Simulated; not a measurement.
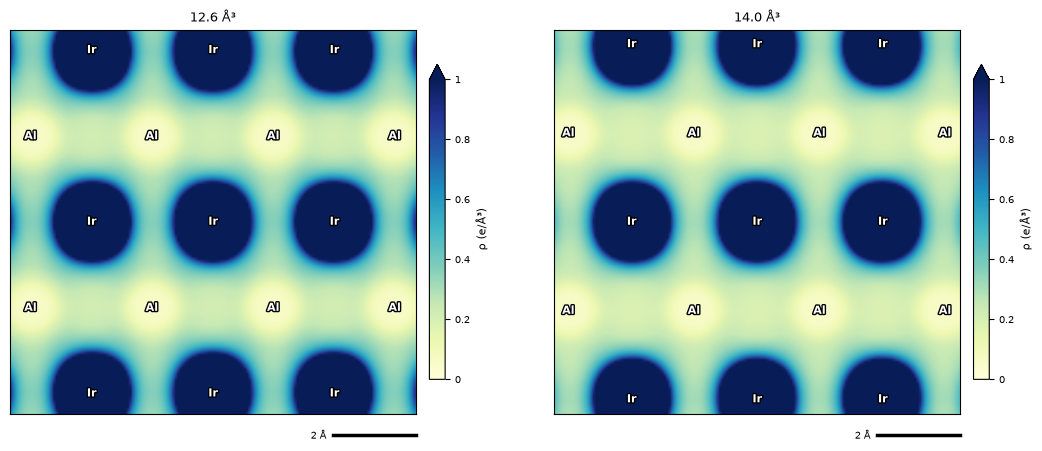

AlIr. The valence pseudo-density of cells scaled evenly to different volumes (given per atom above each panel), on the (101) plane of each (indices in the axes of the cell below), at one length scale and on one colour scale.

A structure from a database of computed crystals, not necessarily the ambient phase.

The calculation used Kohn-Sham DFT of a periodic cell, PBEsol, spin-orbit coupling, built-in PAW.

Core electrons are frozen (PAW), and the valence fields are smoothed inside the atomic spheres.

The largest cell:

```
Ir Al
1.0
     3.03396    0.00000    0.00000
     0.00000    3.03396    0.00000
     0.00000    0.00000    3.03396
Ir Al
1 1
Direct
  0.50000 0.50000 0.50000
  0.00000 0.00000 0.00000
```

| volume (Å³/atom) | Al–Ir contact in the plane (Å) | ρ at its midpoint (e/Å³) | pressure (GPa) | 
| --- | --- | --- | --- |
| 12.62 | 2.540 | 0.445 | 15.6 | 
| 13.70 | 2.611 | ? | ? | 
| 13.96 | 2.627 | 0.385 | −9.9 | 

> Estimate the missing row, and compare with the calculation.

Over the known rows ln ρ falls by 1.66 per Å of Al–Ir distance (the line through the two), which gives 0.395 e/Å³ at 2.611 Å; the calculation gives 0.396 e/Å³. For the pressure, a straight line in volume between the neighbouring rows gives −5.0 GPa; the calculation gives −5.9, lower because pressure rises ever faster on compression.

Timing: 3 timed runs behind this (PBEsol single point with spin-orbit coupling; inputs of 2 atoms) took 3 to 3.6 s of wall time each, on 2 threads of Intel Xeon at 2.7 GHz. Launch command: `dft run input.yaml --threads 2 --pin off --max-ram 5632MiB --backend cpu --events-out ev --progress --plain --runs-dir out`. The hosts were shared, so the times are rough. The program was a development build.
